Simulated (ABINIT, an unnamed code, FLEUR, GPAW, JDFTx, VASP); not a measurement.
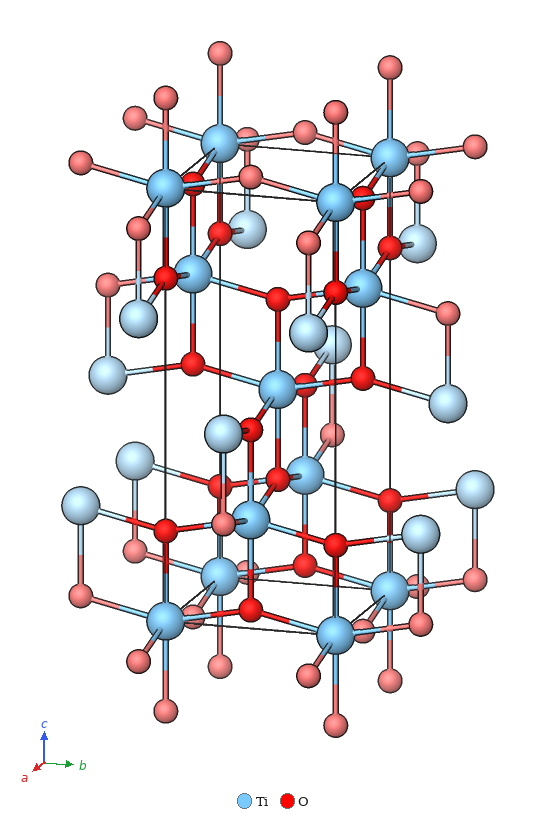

TiO₂, anatase, space group I4₁/amd (No. 141), a = 3.784 Å, b = 3.784 Å, c = 9.515 Å, α = 90.00°, β = 90.00°, γ = 90.00°. Ball-and-stick representation of a periodic structure, projected slightly off an axis. The conventional unit cell is drawn as a box. Periodic images bonded to atoms of the box are shown as well, in fainter colours. The cell is a measured structure from the Crystallography Open Database.

One fixed geometry in six programs or potential sets. Alike in all runs: functional PBE; k mesh 10 × 10 × 10 on the run's cell of 6 atoms; occupations fermi-dirac, width 0.05 eV; no spin polarisation; no spin-orbit coupling. A dash marks a pressure that wasn't computed or isn't reliable.

| program | gap (eV) | pressure (GPa) |
| --- | --- | --- |
| unnamed code (unnamed-code PAW soft_1) | 2.14 | 5.2 |
| JDFTx (PseudoDojo 0.5 standard) | 2.16 | 4.6 |
| ABINIT (JTH PAW PBE v2.0) | 2.13 | 5.5 |
| FLEUR (all-electron) | 2.12 | - |
| VASP (PBE potentials, release 64 Ti_sv, O) | 2.11 | 5.9 |
| GPAW (PAW data 1.2.1) | ? | ? |

Question: What does GPAW (PAW data 1.2.1) give?

Answer: A gap of 2.15 eV and a pressure of 6.3 GPa. The other rows span 2.11 to 2.16 eV and 4.6 to 5.9 GPa.

Question: Is this cell larger or smaller than the equilibrium cell of this functional?

Answer: Smaller: all pressures given are positive (4.6 to 6.3 GPa), so its volume would grow.

Gaps are the least found among the computed k-points, which can miss the band edges. Plane-wave pressures hold the error of each finite cutoff.

Notes on single rows: unnamed code (unnamed-code PAW soft_1): the pressure holds a Pulay correction of +0.4 GPa for the finite cutoff.

How long it took:

- unnamed code: 6 s of wall time on 1 thread of an Intel Xeon at 2.3 GHz, started by `dft run input.yaml --threads 1 --pin off --max-ram 3584MiB --backend cpu --events-out ev --progress --plain --runs-dir out`.
- JDFTx: on 1 thread of an Arm Neoverse V1, started by `jdftx -c 1 -i TiO2.in -o TiO2.out`.
- ABINIT: on 1 thread of an Arm Neoverse V1, started by `abinit run.abi > log 2>&1`.
- FLEUR: on 1 thread of an Arm Neoverse V2, started by `inpgen -f crystal.txt -profile fastHighL; fleur_MPI`.
- VASP: on 1 core of an Intel Xeon Platinum 8488C (Sapphire Rapids), started by `mpirun -np 1 vasp_std > vasp.out`.
- GPAW: on 1 thread of an AMD EPYC 9R14 (Zen 4), started by `OMP_NUM_THREADS=1 python run.py`.

Each run was timed once on a host shared with other jobs, which can slow it. A run may also have computed things that aren't shown. The unnamed code was a development build.
